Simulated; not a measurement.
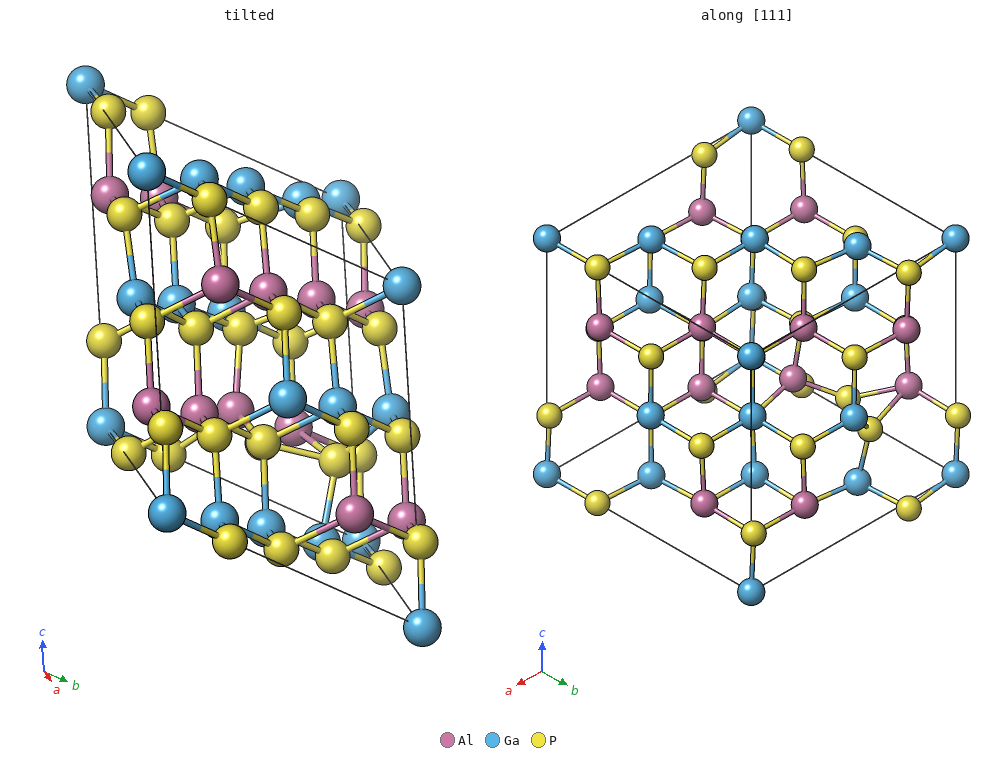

A ball-and-stick rendering, viewed slightly off an axis and along [111]. The frame is the simulation cell; atoms at its boundary are shown with their periodic copies.

Summary of the structure:

- Formula: Al8Ga8P17.
- Symmetry: P1 (translations only).
- It has 33 atoms to the cell (8 Al, 8 Ga, 17 P).
- Ga is coordinated by four P in a distorted tetrahedral arrangement.
- The bonds build a three-dimensional framework.

The model was built from a structure listed in the Materials Project, repeated into a supercell with a point defect put in. The atoms were relaxed in a fixed cell with DFT PBE, scalar-relativistic, plane waves, PAW.

Time and hardware: the PBE relaxation behind this (33 atoms in its input) took 17 min of wall time on 4 threads of AMD EPYC 7R43 (Zen 3), with a peak memory of 2.3 GiB. The host was shared, and the program was a development build.
